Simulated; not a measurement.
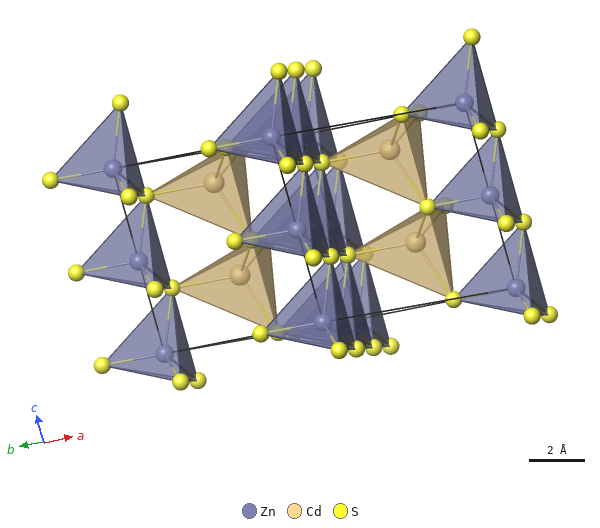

**Figure 1.** The input geometry (polyhedral view of the cell of the calculation, seen at an oblique angle; polyhedra are completed across the faces of the cell).

**Run report: ZnCdS₂, molecular dynamics (part 1 of 3)**

ZnCdS₂ (P3m1, 16 atoms in the cell), computed with DFT PBEsol, scalar-relativistic, plane waves, PAW, no spin polarisation.

The structure derives from a Materials Project entry. Some settings of this run were made unusual or wrong on purpose.

**Input file**
```yaml
crystal:
  lattice:
    - [2.0186820046, 3.4964597964, -6.6745135446]
    - [2.0186820046, 3.4964597964, 6.6745135446]
    - [4.0373640093, -6.9929195926, 0.0]
  atoms:
    - { symbol: Zn, position: [0.000118, 0.999882, 0.5] }
    - { symbol: Zn, position: [0.000118, 0.999882, 0.0] }
    - { symbol: Zn, position: [0.500118, 0.499882, 0.5] }
    - { symbol: Zn, position: [0.500118, 0.499882, 0.0] }
    - { symbol: Cd, position: [0.9138541667, 0.4194791667, 0.3333333333] }
    - { symbol: Cd, position: [0.9138541667, 0.4194791667, 0.8333333333] }
    - { symbol: Cd, position: [0.4138541667, 0.9194791667, 0.3333333333] }
    - { symbol: Cd, position: [0.4138541667, 0.9194791667, 0.8333333333] }
    - { symbol: S, position: [0.7206601667, 0.6126731667, 0.3333333333] }
    - { symbol: S, position: [0.7206601667, 0.6126731667, 0.8333333333] }
    - { symbol: S, position: [0.2206601667, 0.1126731667, 0.3333333333] }
    - { symbol: S, position: [0.2206601667, 0.1126731667, 0.8333333333] }
    - { symbol: S, position: [0.322701, 0.677299, 0.5] }
    - { symbol: S, position: [0.322701, 0.677299, 0.0] }
    - { symbol: S, position: [0.822701, 0.177299, 0.5] }
    - { symbol: S, position: [0.822701, 0.177299, 0.0] }
basis:
  ecutwfc: 420
kpoints:
  mp_grid: { grid: [2, 2, 2], shift: [0.5, 0.5, 0.5] }
hamiltonian:
  xc: pbesol
scf:
  occupations: { method: fermi_dirac, width: 0.0689 }
  lower_state_search: "off"
  convergence: { dr2_threshold: 1.0e-07 }
output:
  forces: true
  stress: true
md:
  timestep: 12.0
  n_steps: 23
  ensemble: nvt_nose_hoover
  temperature: 800.0
  initial_velocities: maxwell_boltzmann
  seed: 40947
```

Launch command:
```bash
dft run input.yaml --threads 4 --pin off --max-ram 5120MiB --backend cpu --events-out ev --progress --plain --runs-dir out
```

**Output**
```
Warning: md: disabling space-group detection — thermal motion breaks the input geometry's symmetry, so no spatial operation reduces the k-mesh or symmetrises the density; time reversal is kept, so that k and −k are solved as one point where they differ and the mesh holds both, and exact exchange and, on two spinor components, a DFT+U term hold to it where the run has them: on two components no moment then forms, and a state that bears one, which a typed moment (crystal.atoms[].spin; refused beside efield: under a hybrid functional) reaches, can lie lower, under hf by electronvolts; crystal.symmetry.detect: false (a key that needs symmetry detection or time reversal refuses this as the deck is read) with time_reversal: false beside it drops time reversal too
Warning: output.stress: scf.convergence.dr2_threshold = 1e-7 eV (the SCF's general default) is looser than the 1.6e-9 eV advised for a printed stress (1e-10 eV for each atom of the cell: 16). What an SCF threshold leaves in a stress goes as its square root, and in the free energy as the threshold itself, and one threshold admits the most on a small cell: of the crystals measured, under no hybrid functional and no lock of the moments, on runs that ended without the residual-converged pass, on stresses that held no estimate of that error, the worst erred by over 100 MPa in a component at 1e-7 eV an atom and by under 5 at 1e-10. Set scf.convergence.dr2_threshold to 1.6e-9 eV or tighter. The threshold is an SCF's pass mark: one that does not reach it within its budget of iterations ends unconverged, or closes short of it on a stop that the run arms, and scf.convergence.dr2_threshold's page says what that costs each kind of run
Engine: dft, aarch64-unknown-linux-gnu
Pseudopotentials: kind: paw
Pseudopotential: Zn, paw, valence charge 12, recommended cutoff 420 eV (normal), Zn.paw
Pseudopotential: Cd, paw, valence charge 20, recommended cutoff 420 eV (normal), Cd.paw
Pseudopotential: S, paw, valence charge 6, recommended cutoff 420 eV (normal), S.paw
Functional definition: PBEsol
  exchange = pbesol_x
  correlation = pbesol_c
Crystal: 16 atoms, lattice volume = 376.883 Å³
Basis set: ecut = 420 eV, 7353 PW (Γ), exchange–correlation on 108×108×108 points (8 copies of the dense FFT grid, shifted against one another)
Bands: 106, of which v1, the nominal top of the filled ones, is band 88 counted from 1 (87 counted from 0)
Symmetry: 1 space group operations
k-points: 4 of 8 (time reversal used)
Non-local potential: Zn, projectors of the file, l = 0: 2, l = 1: 2, l = 2: 3, l = 3: 1
Non-local potential: Cd, projectors of the file, l = 0: 3, l = 1: 2, l = 2: 2, l = 3: 1
Non-local potential: S, projectors of the file, l = 0: 2, l = 1: 2, l = 2: 2
PAW form: soft (Blöchl's): semilocal exchange-correlation on the pseudo side does not see the compensation charge
PAW frozen core: Zn, regenerated for the run's functional, and the local potential with it (the file was generated under x = pbe(κ = 0.804, μ = 0.2195149727645171), c = pbe(β = 0.06672455060314922))
PAW frozen core: Cd, regenerated for the run's functional, and the local potential with it (the file was generated under x = pbe(κ = 0.804, μ = 0.2195149727645171), c = pbe(β = 0.06672455060314922))
PAW frozen core: S, regenerated for the run's functional, and the local potential with it (the file was generated under x = pbe(κ = 0.804, μ = 0.2195149727645171), c = pbe(β = 0.06672455060314922))
PAW one-centre angular grid: Zn, 590 points (default); XC on 64 Gauss nodes
PAW one-centre angular grid: Cd, 590 points (default); XC on 64 Gauss nodes
PAW one-centre angular grid: S, 110 points (default); XC on 64 Gauss nodes
Initial density: superposition of atomic densities (neutral atoms: chi_scale 0, normalization atom), corrected by the library's trained network
Initial wavefunctions: pseudopotential atomic-orbital guess
Functional: x = pbesol(κ = 0.804, μ = 0.12345679012345678), c = pbesol(β = 0.046)
SCF iter   1: F=—  HF=-52949.878555 eV  |F-HF|=—  |Δ(HF+E_count)|=         —  Δρ=5.34e-3  dr2=1.51e-1  ethr=1.77e-3  ⟨swp⟩=6.2  Hψ=1570  notcnv=0  defer=6
preconditioner: auto → Resta (q_TF=auto, 2.403 Å⁻¹)  ε∞=5.7  [insulator: Δε(μ)=2.648 eV  Ē_g=10.563 eV  σ=0.069 eV  W_gap=1.00  n_scr=74 (ndim 8)  ℏωp=23.0 eV  f_vac=0.093  D(μ)=0.00/eV (n_scr^D=0)  ε∞_Penn≈5.7]
SCF iter   2: F=—  HF=-52949.841982 eV  |F-HF|=—  |Δ(HF+E_count)|=   3.66e-2  Δρ=2.05e-3  dr2=2.74e-2  ethr=8.59e-5  ⟨swp⟩=2.5  Hψ=792  notcnv=0  defer=7
SCF iter   3: F=—  HF=-52949.836189 eV  |F-HF|=—  |Δ(HF+E_count)|=   5.79e-3  Δρ=9.55e-4  dr2=2.81e-3  ethr=1.56e-5  ⟨swp⟩=2.0  Hψ=662  notcnv=0  defer=7
SCF iter   4: F=—  HF=-52949.835512 eV  |F-HF|=—  |Δ(HF+E_count)|=   6.77e-4  Δρ=3.93e-4  dr2=6.92e-4  ethr=1.60e-6  ⟨swp⟩=2.0  Hψ=549  notcnv=0  defer=7
SCF iter   5: F=—  HF=-52949.835825 eV  |F-HF|=—  |Δ(HF+E_count)|=   3.13e-4  Δρ=1.42e-4  dr2=1.16e-4  ethr=3.93e-7  ⟨swp⟩=2.0  Hψ=558  notcnv=0  defer=7
SCF iter   6: F=—  HF=-52949.835835 eV  |F-HF|=—  |Δ(HF+E_count)|=   1.03e-5  Δρ=4.99e-5  dr2=1.08e-5  ethr=6.58e-8  ⟨swp⟩=2.0  Hψ=671  notcnv=0  defer=7
SCF iter   7: F=—  HF=-52949.836001 eV  |F-HF|=—  |Δ(HF+E_count)|=   1.66e-4  Δρ=1.23e-5  dr2=9.52e-7  ethr=6.12e-9  ⟨swp⟩=2.0  Hψ=671  notcnv=0  defer=7
SCF iter   8: F=-52949.836003 eV  HF=-52949.836003 eV  |F-HF|=1.08e-7  |Δ(HF+E_count)|=   1.97e-6  Δρ=3.93e-6  dr2=7.38e-8  ethr=5.68e-11  ⟨swp⟩=3.0  Hψ=1488  notcnv=0
SCF 1 converged in 8 iterations: F = -52949.836003 eV  dr2 = 7.38e-8
  greatest PAW one-centre occupation: 1.000 electrons in one spin orbital (limit 2), on the Cd atom at site 5 (counted from 0), in its partial waves of l = 0
md step     0: t =     0.00 fs  T =   800.0 K  F+E_penalty+E_count = -52949.83600290 eV  E_kin = 1.551120 eV  conserved = -52948.28488292 eV  P_inst = -3.9005 GPa  (8 SCF iters)
Initial density: handed on by an earlier stage of this run
Initial wavefunctions: those handed on with the density
iter 1 solved again at ethr=4.01e-5 eV; its pass at ethr=3.10e-3 eV (dr2=7.05e-2 eV) is discarded
SCF iter   1: F=—  HF=-52949.469737 eV  |F-HF|=—  |Δ(HF+E_count)|=         —  Δρ=5.51e-3  dr2=7.18e-2  ethr=4.01e-5  ⟨swp⟩=3.5  Hψ=2428  notcnv=0
preconditioner: auto → Resta (q_TF=auto, 2.403 Å⁻¹)  ε∞=5.7  [insulator: Δε(μ)=2.697 eV  Ē_g=10.592 eV  σ=0.069 eV  W_gap=1.00  n_scr=74 (ndim 8)  ℏωp=23.0 eV  f_vac=0.081  D(μ)=0.00/eV (n_scr^D=0)  ε∞_Penn≈5.7]
SCF iter   2: F=—  HF=-52949.457563 eV  |F-HF|=—  |Δ(HF+E_count)|=   1.22e-2  Δρ=2.91e-3  dr2=2.12e-2  ethr=4.01e-5  ⟨swp⟩=1.0  Hψ=424  notcnv=0
SCF iter   3: F=—  HF=-52949.455938 eV  |F-HF|=—  |Δ(HF+E_count)|=   1.63e-3  Δρ=1.16e-3  dr2=3.29e-3  ethr=1.21e-5  ⟨swp⟩=2.0  Hψ=590  notcnv=0
SCF iter   4: F=—  HF=-52949.454272 eV  |F-HF|=—  |Δ(HF+E_count)|=   1.67e-3  Δρ=3.09e-4  dr2=5.12e-4  ethr=1.87e-6  ⟨swp⟩=2.0  Hψ=601  notcnv=0
SCF iter   5: F=—  HF=-52949.454249 eV  |F-HF|=—  |Δ(HF+E_count)|=   2.31e-5  Δρ=1.03e-4  dr2=7.01e-5  ethr=2.91e-7  ⟨swp⟩=2.0  Hψ=588  notcnv=0
SCF iter   6: F=—  HF=-52949.454217 eV  |F-HF|=—  |Δ(HF+E_count)|=   3.22e-5  Δρ=5.77e-5  dr2=1.39e-5  ethr=3.98e-8  ⟨swp⟩=2.0  Hψ=680  notcnv=0
SCF iter   7: F=—  HF=-52949.454219 eV  |F-HF|=—  |Δ(HF+E_count)|=   2.59e-6  Δρ=4.35e-5  dr2=5.25e-6  ethr=7.92e-9  ⟨swp⟩=2.0  Hψ=606  notcnv=0
SCF iter   8: F=—  HF=-52949.454217 eV  |F-HF|=—  |Δ(HF+E_count)|=   1.68e-6  Δρ=1.12e-5  dr2=5.82e-7  ethr=2.98e-9  ⟨swp⟩=2.0  Hψ=599  notcnv=0
SCF iter   9: F=-52949.454218 eV  HF=-52949.454218 eV  |F-HF|=5.84e-8  |Δ(HF+E_count)|=   3.60e-7  Δρ=3.38e-6  dr2=6.85e-8  ethr=5.68e-11  ⟨swp⟩=3.0  Hψ=1535  notcnv=0
SCF 2 converged in 9 iterations: F = -52949.454218 eV  dr2 = 6.85e-8
  greatest PAW one-centre occupation: 1.000 electrons in one spin orbital (limit 2), on the Cd atom at site 7 (counted from 0), in its partial waves of l = 0
md step     1: t =    12.00 fs  T =   618.8 K  F+E_penalty+E_count = -52949.45421790 eV  E_kin = 1.199696 eV  conserved = -52948.25550426 eV  P_inst = -3.5195 GPa  (9 SCF iters)
[... from here on the SCF iterations and repeated set-up lines of each step are left out, up to the last step ...]
SCF 3 converged in 9 iterations: F = -52948.743254 eV  dr2 = 5.27e-8
md step     2: t =    24.00 fs  T =   287.4 K  F+E_penalty+E_count = -52948.74325439 eV  E_kin = 0.557306 eV  conserved = -52948.19301636 eV  P_inst = -2.9848 GPa  (9 SCF iters)
SCF 4 converged in 9 iterations: F = -52948.572619 eV  dr2 = 2.67e-8
md step     3: t =    36.00 fs  T =   203.3 K  F+E_penalty+E_count = -52948.57261869 eV  E_kin = 0.394189 eV  conserved = -52948.19738781 eV  P_inst = -2.9274 GPa  (9 SCF iters)
SCF 5 converged in 9 iterations: F = -52948.921012 eV  dr2 = 3.08e-8
md step     4: t =    48.00 fs  T =   376.2 K  F+E_penalty+E_count = -52948.92101161 eV  E_kin = 0.729373 eV  conserved = -52948.23797937 eV  P_inst = -3.2531 GPa  (9 SCF iters)
SCF 6 converged in 7 iterations: F = -52949.185010 eV  dr2 = 7.32e-8
md step     5: t =    60.00 fs  T =   536.2 K  F+E_penalty+E_count = -52949.18500999 eV  E_kin = 1.039658 eV  conserved = -52948.24875027 eV  P_inst = -3.4650 GPa  (7 SCF iters)
SCF 7 converged in 7 iterations: F = -52949.104500 eV  dr2 = 6.55e-8
md step     6: t =    72.00 fs  T =   538.5 K  F+E_penalty+E_count = -52949.10450007 eV  E_kin = 1.044186 eV  conserved = -52948.24065978 eV  P_inst = -3.3877 GPa  (7 SCF iters)
SCF 8 converged in 7 iterations: F = -52948.771487 eV  dr2 = 5.31e-8
md step     7: t =    84.00 fs  T =   417.5 K  F+E_penalty+E_count = -52948.77148704 eV  E_kin = 0.809509 eV  conserved = -52948.21604438 eV  P_inst = -3.0690 GPa  (7 SCF iters)
SCF 9 converged in 8 iterations: F = -52948.531258 eV  dr2 = 2.53e-8
md step     8: t =    96.00 fs  T =   331.2 K  F+E_penalty+E_count = -52948.53125845 eV  E_kin = 0.642157 eV  conserved = -52948.20371145 eV  P_inst = -2.7513 GPa  (8 SCF iters)
SCF 10 converged in 8 iterations: F = -52948.600139 eV  dr2 = 3.15e-8
md step     9: t =   108.00 fs  T =   396.9 K  F+E_penalty+E_count = -52948.60013940 eV  E_kin = 0.769505 eV  conserved = -52948.20375390 eV  P_inst = -2.6922 GPa  (8 SCF iters)
SCF 11 converged in 9 iterations: F = -52948.906899 eV  dr2 = 7.24e-8
md step    10: t =   120.00 fs  T =   573.1 K  F+E_penalty+E_count = -52948.90689889 eV  E_kin = 1.111209 eV  conserved = -52948.23923023 eV  P_inst = -3.0145 GPa  (9 SCF iters)
SCF 12 converged in 9 iterations: F = -52948.928195 eV  dr2 = 5.54e-8
md step    11: t =   132.00 fs  T =   621.7 K  F+E_penalty+E_count = -52948.92819518 eV  E_kin = 1.205384 eV  conserved = -52948.23848330 eV  P_inst = -3.3077 GPa  (9 SCF iters)
SCF 13 converged in 9 iterations: F = -52948.563542 eV  dr2 = 2.39e-8
md step    12: t =   144.00 fs  T =   481.9 K  F+E_penalty+E_count = -52948.56354212 eV  E_kin = 0.934381 eV  conserved = -52948.20026566 eV  P_inst = -3.2998 GPa  (9 SCF iters)
SCF 14 converged in 8 iterations: F = -52948.307931 eV  dr2 = 5.82e-8
md step    13: t =   156.00 fs  T =   381.8 K  F+E_penalty+E_count = -52948.30793107 eV  E_kin = 0.740226 eV  conserved = -52948.17954470 eV  P_inst = -3.2085 GPa  (8 SCF iters)
SCF 15 converged in 8 iterations: F = -52948.432892 eV  dr2 = 4.92e-8
md step    14: t =   168.00 fs  T =   456.8 K  F+E_penalty+E_count = -52948.43289215 eV  E_kin = 0.885686 eV  conserved = -52948.20062926 eV  P_inst = -3.2361 GPa  (8 SCF iters)
SCF 16 converged in 8 iterations: F = -52948.626120 eV  dr2 = 3.18e-8
md step    15: t =   180.00 fs  T =   573.8 K  F+E_penalty+E_count = -52948.62611959 eV  E_kin = 1.112600 eV  conserved = -52948.22017860 eV  P_inst = -3.2544 GPa  (8 SCF iters)
SCF 17 converged in 10 iterations: F = -52948.556044 eV  dr2 = 1.20e-8
md step    16: t =   192.00 fs  T =   574.6 K  F+E_penalty+E_count = -52948.55604433 eV  E_kin = 1.114159 eV  conserved = -52948.20828360 eV  P_inst = -3.1291 GPa  (10 SCF iters)
SCF 18 converged in 9 iterations: F = -52948.372007 eV  dr2 = 2.45e-8
md step    17: t =   204.00 fs  T =   525.6 K  F+E_penalty+E_count = -52948.37200674 eV  E_kin = 1.019117 eV  conserved = -52948.17793237 eV  P_inst = -2.9936 GPa  (9 SCF iters)
SCF 19 converged in 8 iterations: F = -52948.438592 eV  dr2 = 7.74e-8
md step    18: t =   216.00 fs  T =   582.0 K  F+E_penalty+E_count = -52948.43859232 eV  E_kin = 1.128396 eV  conserved = -52948.19761739 eV  P_inst = -3.0551 GPa  (8 SCF iters)
SCF 20 converged in 8 iterations: F = -52948.523586 eV  dr2 = 7.73e-8
md step    19: t =   228.00 fs  T =   660.5 K  F+E_penalty+E_count = -52948.52358566 eV  E_kin = 1.280703 eV  conserved = -52948.20238874 eV  P_inst = -3.0287 GPa  (8 SCF iters)
SCF 21 converged in 9 iterations: F = -52948.533236 eV  dr2 = 8.69e-8
md step    20: t =   240.00 fs  T =   719.6 K  F+E_penalty+E_count = -52948.53323606 eV  E_kin = 1.395287 eV  conserved = -52948.17670196 eV  P_inst = -2.8594 GPa  (9 SCF iters)
SCF 22 converged in 9 iterations: F = -52948.721469 eV  dr2 = 3.88e-8
```

Timing: the PBEsol dynamics run behind this (16 atoms in its input) needed 2.6 min (wall time) on 4 threads (processor not recorded). The program was a development build.
